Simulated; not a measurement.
Ir₁₂NF₃: geometry relaxation (part 3 of 3)

Continued. System: Ir₁₂NF₃ (slab, 16 atoms in the cell). Method: DFT PBE, scalar-relativistic, plane waves, PAW, no spin polarisation; cutoff 420 eV, 4×4×1 k-mesh, Gaussian smearing of 0.1 eV. The structure derives from an entry of the Crystallography Open Database. The input holds or restrains some coordinates. Forces given for the steps count only the free coordinates. It belongs to a series of runs on one base structure; here: 1 NF3 a cell, flat, over a top Ir site.

Geometry of the input (Å; fractional positions):
```
5.4739  0.0000  0.0000
-2.7370  4.7406  0.0000
0.0000  0.0000  22.9779
Ir 0.3333  0.1667  0.3482
Ir 0.3333  0.6667  0.3482
Ir 0.8333  0.1667  0.3482
Ir 0.8333  0.6667  0.3482
Ir 0.6667  0.3333  0.4428
Ir 0.6667  0.8333  0.4428
Ir 0.1667  0.3333  0.4428
Ir 0.1667  0.8333  0.4428
Ir 0.0000  0.5000  0.5374
Ir 0.0000  0.0000  0.5374
Ir 0.5000  0.5000  0.5374
Ir 0.5000  0.0000  0.5374
F  -0.2304  0.4962  0.6736
N  0.0000  0.5000  0.6514
F  0.2267  0.7304  0.6736
F  0.0037  0.2733  0.6736
```

Trajectory as extended XYZ, continued
```
16
Lattice="5.4739 0.0000 0.0000 -2.7370 4.7406 0.0000 0.0000 0.0000 22.9779" Properties=species:S:1:pos:R:3:forces:R:3 step=3 energy=-146018.91991
Ir    1.3685    0.7901    8.0000    0.0000   0.0000   0.0443
Ir    0.0000    3.1604    8.0000   -0.0213  -0.0098  -0.0120
Ir    4.1055    0.7901    8.0000    0.0022   0.0234  -0.0120
Ir    2.7370    3.1604    8.0000    0.0192  -0.0136  -0.0120
Ir    2.7404    1.5819   10.1716   -0.0123  -0.0057   0.0173
Ir    1.3685    3.9505   10.1813    0.0000   0.0000  -0.0297
Ir   -0.0032    1.5823   10.1716    0.0111  -0.0078   0.0173
Ir   -1.3687    3.9466   10.1716    0.0012   0.0135   0.0173
Ir   -1.3685    2.3703   12.3923    0.0000   0.0000  -0.2346
Ir   -0.0023   -0.0022   12.3400    0.0076   0.0085   0.0091
Ir    1.3677    2.3734   12.3400    0.0036  -0.0109   0.0091
Ir    2.7400   -0.0009   12.3400   -0.0112   0.0023   0.0091
F    -2.6116    2.3516   15.7513   -0.3281  -0.0053   0.0904
N    -1.3685    2.3703   15.1363    0.0002   0.0004  -0.0952
F    -0.7630    3.4562   15.7513    0.1591   0.2863   0.0902
F    -0.7308    1.3030   15.7512    0.1688  -0.2814   0.0905
16
Lattice="5.4739 0.0000 0.0000 -2.7370 4.7406 0.0000 0.0000 0.0000 22.9779" Properties=species:S:1:pos:R:3:forces:R:3 step=4 energy=-146018.96141
Ir    1.3685    0.7901    8.0000    0.0000   0.0000  -0.0132
Ir    0.0000    3.1604    8.0000    0.0093   0.0068  -0.0111
Ir    4.1055    0.7901    8.0000    0.0012  -0.0114  -0.0111
Ir    2.7370    3.1604    8.0000   -0.0105   0.0046  -0.0111
Ir    2.7365    1.5798   10.1700    0.0289   0.0170   0.0067
Ir    1.3685    3.9505   10.1814    0.0000   0.0000  -0.0550
Ir    0.0006    1.5800   10.1700   -0.0292   0.0165   0.0067
Ir   -1.3686    3.9510   10.1700    0.0003  -0.0335   0.0067
Ir   -1.3685    2.3703   12.3539    0.0000   0.0000   0.0133
Ir   -0.0021   -0.0014   12.3451    0.0274   0.0164  -0.0268
Ir    1.3683    2.3728   12.3451    0.0005  -0.0320  -0.0268
Ir    2.7393   -0.0011   12.3451   -0.0280   0.0156  -0.0268
F    -2.6261    2.3509   15.9447    0.0756   0.0008   0.0770
N    -1.3685    2.3703   15.3347   -0.0001   0.0003  -0.0830
F    -0.7565    3.4692   15.9447   -0.0371  -0.0660   0.0769
F    -0.7228    1.2909   15.9447   -0.0385   0.0650   0.0771
16
Lattice="5.4739 0.0000 0.0000 -2.7370 4.7406 0.0000 0.0000 0.0000 22.9779" Properties=species:S:1:pos:R:3:forces:R:3 step=5 energy=-146018.98543
Ir    1.3685    0.7901    8.0000    0.0000   0.0000  -0.0149
Ir    0.0000    3.1604    8.0000    0.0123   0.0078  -0.0039
Ir    4.1055    0.7901    8.0000    0.0006  -0.0145  -0.0039
Ir    2.7370    3.1604    8.0000   -0.0129   0.0067  -0.0039
Ir    2.7363    1.5797   10.1712    0.0182   0.0105   0.0062
Ir    1.3685    3.9505   10.1796    0.0000   0.0000  -0.0318
Ir    0.0007    1.5799   10.1712   -0.0182   0.0106   0.0062
Ir   -1.3686    3.9512   10.1712    0.0000  -0.0210   0.0062
Ir   -1.3685    2.3703   12.3466    0.0000   0.0000   0.0584
Ir   -0.0012   -0.0006   12.3484    0.0181   0.0093  -0.0392
Ir    1.3686    2.3716   12.3484   -0.0010  -0.0203  -0.0392
Ir    2.7381   -0.0007   12.3484   -0.0170   0.0110  -0.0392
F    -2.6265    2.3505   16.1428    0.1043   0.0014   0.0279
N    -1.3686    2.3705   15.5283    0.0001  -0.0003   0.0153
F    -0.7569    3.4699   16.1428   -0.0510  -0.0910   0.0279
F    -0.7223    1.2911   16.1427   -0.0535   0.0898   0.0278
16
Lattice="5.4739 0.0000 0.0000 -2.7370 4.7406 0.0000 0.0000 0.0000 22.9779" Properties=species:S:1:pos:R:3:forces:R:3 step=6 energy=-146019.00144
Ir    1.3685    0.7901    8.0000    0.0000   0.0000  -0.0025
Ir    0.0000    3.1604    8.0000    0.0039   0.0026  -0.0074
Ir    4.1055    0.7901    8.0000    0.0003  -0.0046  -0.0074
Ir    2.7370    3.1604    8.0000   -0.0042   0.0021  -0.0074
Ir    2.7372    1.5803   10.1726    0.0009  -0.0001  -0.0012
Ir    1.3685    3.9505   10.1757    0.0000   0.0000  -0.0002
Ir   -0.0002    1.5803   10.1726   -0.0004   0.0009  -0.0012
Ir   -1.3685    3.9502   10.1726   -0.0006  -0.0008  -0.0012
Ir   -1.3685    2.3703   12.3497    0.0000   0.0000   0.0053
Ir   -0.0001    0.0001   12.3472   -0.0014  -0.0020  -0.0121
Ir    1.3686    2.3704   12.3472   -0.0010   0.0022  -0.0121
Ir    2.7370   -0.0001   12.3472    0.0024  -0.0003  -0.0121
F    -2.6235    2.3499   16.3364    0.0294   0.0002   0.0193
N    -1.3685    2.3703   15.7193   -0.0002   0.0002   0.0013
F    -0.7587    3.4674   16.3364   -0.0143  -0.0255   0.0193
F    -0.7233    1.2937   16.3364   -0.0149   0.0252   0.0194
16
Lattice="5.4739 0.0000 0.0000 -2.7370 4.7406 0.0000 0.0000 0.0000 22.9779" Properties=species:S:1:pos:R:3:forces:R:3 step=7 energy=-146019.01006
Ir    1.3685    0.7901    8.0000    0.0000   0.0000  -0.0055
Ir    0.0000    3.1604    8.0000    0.0012   0.0008  -0.0081
Ir    4.1055    0.7901    8.0000    0.0001  -0.0015  -0.0081
Ir    2.7370    3.1604    8.0000   -0.0013   0.0006  -0.0081
Ir    2.7371    1.5803   10.1733    0.0006  -0.0003  -0.0080
Ir    1.3685    3.9505   10.1735    0.0000   0.0000   0.0169
Ir   -0.0001    1.5802   10.1733    0.0000   0.0006  -0.0080
Ir   -1.3685    3.9503   10.1733   -0.0005  -0.0003  -0.0080
Ir   -1.3685    2.3703   12.3472    0.0000   0.0000   0.0251
Ir    0.0003    0.0003   12.3472   -0.0078  -0.0053  -0.0066
Ir    1.3686    2.3699   12.3472   -0.0007   0.0094  -0.0066
Ir    2.7366    0.0001   12.3472    0.0085  -0.0041  -0.0067
F    -2.6221    2.3496   16.5305   -0.0080  -0.0003   0.0028
N    -1.3687    2.3706   15.9108    0.0003  -0.0005   0.0241
F    -0.7603    3.4665   16.5304    0.0037   0.0071   0.0028
F    -0.7238    1.2957   16.5305    0.0041  -0.0065   0.0026
16
Lattice="5.4739 0.0000 0.0000 -2.7370 4.7406 0.0000 0.0000 0.0000 22.9779" Properties=species:S:1:pos:R:3:forces:R:3 step=8 energy=-146019.01421
Ir    1.3685    0.7901    8.0000    0.0000   0.0000  -0.0039
Ir    0.0000    3.1604    8.0000   -0.0001   0.0000  -0.0025
Ir    4.1055    0.7901    8.0000    0.0001   0.0001  -0.0025
Ir    2.7370    3.1604    8.0000    0.0001  -0.0001  -0.0025
Ir    2.7368    1.5801   10.1743    0.0037   0.0016  -0.0145
Ir    1.3685    3.9505   10.1728    0.0000   0.0000   0.0247
Ir    0.0001    1.5801   10.1743   -0.0032   0.0024  -0.0145
Ir   -1.3685    3.9506   10.1743   -0.0004  -0.0040  -0.0145
Ir   -1.3685    2.3703   12.3456    0.0000   0.0000   0.0449
Ir    0.0004    0.0003   12.3483   -0.0095  -0.0060  -0.0095
Ir    1.3686    2.3698   12.3483   -0.0005   0.0112  -0.0095
Ir    2.7365    0.0002   12.3483    0.0100  -0.0052  -0.0095
F    -2.6223    2.3488   16.7253    0.0032  -0.0002  -0.0022
N    -1.3686    2.3705   16.1051   -0.0001   0.0003   0.0202
F    -0.7606    3.4670   16.7253   -0.0017  -0.0027  -0.0022
F    -0.7230    1.2957   16.7254   -0.0014   0.0028  -0.0021
16
Lattice="5.4739 0.0000 0.0000 -2.7370 4.7406 0.0000 0.0000 0.0000 22.9779" Properties=species:S:1:pos:R:3:forces:R:3 step=9 energy=-146019.01539
Ir    1.3685    0.7901    8.0000    0.0000   0.0000   0.0136
Ir    0.0000    3.1604    8.0000   -0.0039  -0.0022   0.0017
Ir    4.1055    0.7901    8.0000    0.0001   0.0045   0.0017
Ir    2.7370    3.1604    8.0000    0.0038  -0.0023   0.0017
Ir    2.7375    1.5805   10.1750   -0.0054  -0.0032  -0.0062
Ir    1.3685    3.9505   10.1730    0.0000   0.0000   0.0230
Ir   -0.0005    1.5805   10.1750    0.0055  -0.0031  -0.0062
Ir   -1.3685    3.9499   10.1750   -0.0001   0.0063  -0.0062
Ir   -1.3685    2.3703   12.3524    0.0000   0.0000  -0.0297
Ir    0.0002    0.0001   12.3484   -0.0088  -0.0049   0.0006
Ir    1.3685    2.3700   12.3484    0.0002   0.0101   0.0006
Ir    2.7367    0.0001   12.3484    0.0086  -0.0052   0.0006
F    -2.6205    2.3486   16.8709   -0.0437  -0.0009  -0.0103
N    -1.3687    2.3708   16.2489    0.0000  -0.0002   0.0357
F    -0.7621    3.4660   16.8709    0.0210   0.0384  -0.0103
F    -0.7236    1.2979   16.8709    0.0227  -0.0373  -0.0103
16
Lattice="5.4739 0.0000 0.0000 -2.7370 4.7406 0.0000 0.0000 0.0000 22.9779" Properties=species:S:1:pos:R:3:forces:R:3 step=10 energy=-146019.01582
Ir    1.3685    0.7901    8.0000    0.0000   0.0000  -0.0059
Ir    0.0000    3.1604    8.0000    0.0014   0.0009  -0.0061
Ir    4.1055    0.7901    8.0000    0.0001  -0.0017  -0.0061
Ir    2.7370    3.1604    8.0000   -0.0015   0.0008  -0.0061
Ir    2.7369    1.5802   10.1734    0.0012   0.0008   0.0000
Ir    1.3685    3.9505   10.1741    0.0000   0.0000  -0.0001
Ir    0.0000    1.5802   10.1734   -0.0013   0.0007   0.0000
Ir   -1.3685    3.9505   10.1734    0.0001  -0.0014   0.0000
Ir   -1.3685    2.3703   12.3470    0.0000   0.0000   0.0189
Ir   -0.0002   -0.0001   12.3474    0.0028   0.0016   0.0014
Ir    1.3685    2.3705   12.3474    0.0000  -0.0032   0.0014
Ir    2.7372   -0.0001   12.3474   -0.0028   0.0016   0.0014
F    -2.6220    2.3484   16.9564   -0.0121  -0.0004   0.0077
N    -1.3688    2.3711   16.3364    0.0002  -0.0004  -0.0228
F    -0.7619    3.4678   16.9564    0.0056   0.0107   0.0077
F    -0.7225    1.2971   16.9565    0.0063  -0.0101   0.0075
16
Lattice="5.4739 0.0000 0.0000 -2.7370 4.7406 0.0000 0.0000 0.0000 22.9779" Properties=species:S:1:pos:R:3:forces:R:3 step=11 energy=-146019.01582
Ir    1.3685    0.7901    8.0000    0.0000   0.0000  -0.0059
Ir    0.0000    3.1604    8.0000    0.0014   0.0009  -0.0061
Ir    4.1055    0.7901    8.0000    0.0001  -0.0017  -0.0061
Ir    2.7370    3.1604    8.0000   -0.0015   0.0008  -0.0061
Ir    2.7369    1.5802   10.1734    0.0012   0.0008  -0.0001
Ir    1.3685    3.9505   10.1741    0.0000   0.0000  -0.0002
Ir    0.0000    1.5802   10.1734   -0.0013   0.0007  -0.0001
Ir   -1.3685    3.9505   10.1734    0.0001  -0.0014  -0.0001
Ir   -1.3685    2.3703   12.3470    0.0000   0.0000   0.0191
Ir   -0.0002   -0.0001   12.3474    0.0028   0.0016   0.0016
Ir    1.3685    2.3705   12.3474    0.0000  -0.0032   0.0016
Ir    2.7372   -0.0001   12.3474   -0.0028   0.0016   0.0016
F    -2.6220    2.3484   16.9564   -0.0121  -0.0004   0.0077
N    -1.3688    2.3711   16.3364    0.0001  -0.0003  -0.0223
F    -0.7619    3.4678   16.9564    0.0056   0.0107   0.0077
F    -0.7225    1.2971   16.9565    0.0063  -0.0101   0.0076
```

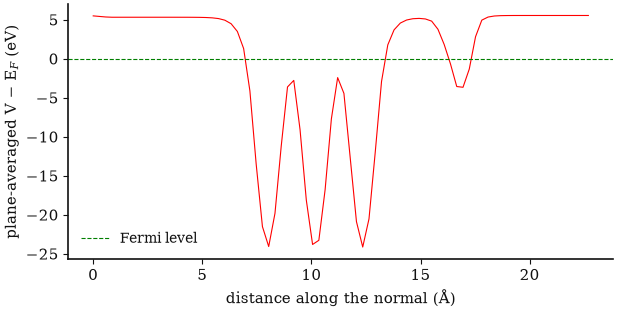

**Figure 1.** Plane average of the electrostatic potential energy of an electron across the cell, from the Fermi level. The vacuum level lies 5.53 eV above the Fermi level on the upper side and 5.30 eV on the lower.

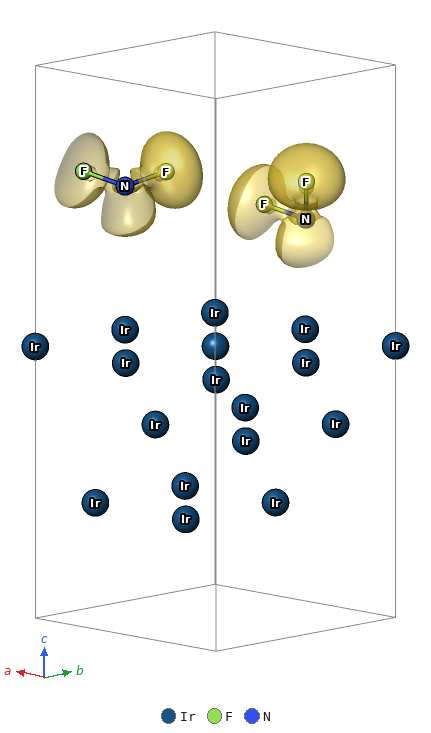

**Figure 2.** Isosurface of the ELF at 0.6 (yellow), seen at an oblique angle. Only the valence region is drawn (cores and ρ < 0.01 e/Å³ removed). Sticks mark near contacts. Ir–Ir (2.69 Å): the ELF is about 0.40 at the midpoint (no localised pair between them). In a PAW calculation such maps are meaningful between the atoms, not at the nuclei.

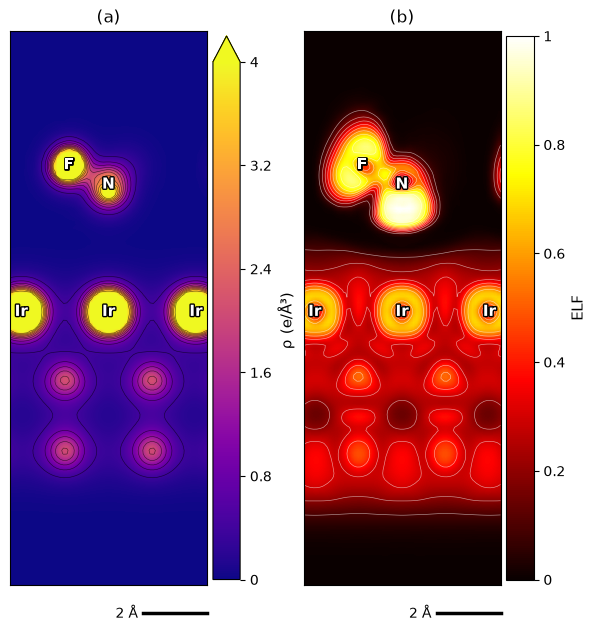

**Figure 3.** (a) valence electron density; (b) ELF on the (010) plane of the calculation cell, a cut from vacuum to vacuum. The section cuts through Ir, F and N sites. Ir–Ir (2.74 Å): ρ at the midpoint is about 0.43 e/Å³; the ELF is about 0.35 at the midpoint; no shared electron pair. The density dies away to nearly zero in the vacuum. The strong features right at Ir lie inside the PAW spheres (semicore, d or f shells) and say nothing about bonding.

Summary

```csv
quantity,value
outcome,converged under the restraints of the input
electrons treated,230
free energy,−146019.0158 eV
"work function, top face",5.53 eV
"work function, bottom face",5.30 eV
Fermi energy,4.140 eV
gap on the k-point mesh,none (metallic)
final volume,596.27 Å³
work function (upper face),5.53 eV
"largest force (length of the vector) at the end, held atoms and coordinates included",0.022 eV/Å
hardware,"4 threads of Arm Neoverse V1, 24 GiB of memory available, shared host"
wall time,5.6 min (CPU time 22 min)
peak memory,2 GiB
```

Remarks

Notes on the run: the exchange-correlation potential is rough where the density is thin. Spin–orbit coupling is left out, which matters for Ir.
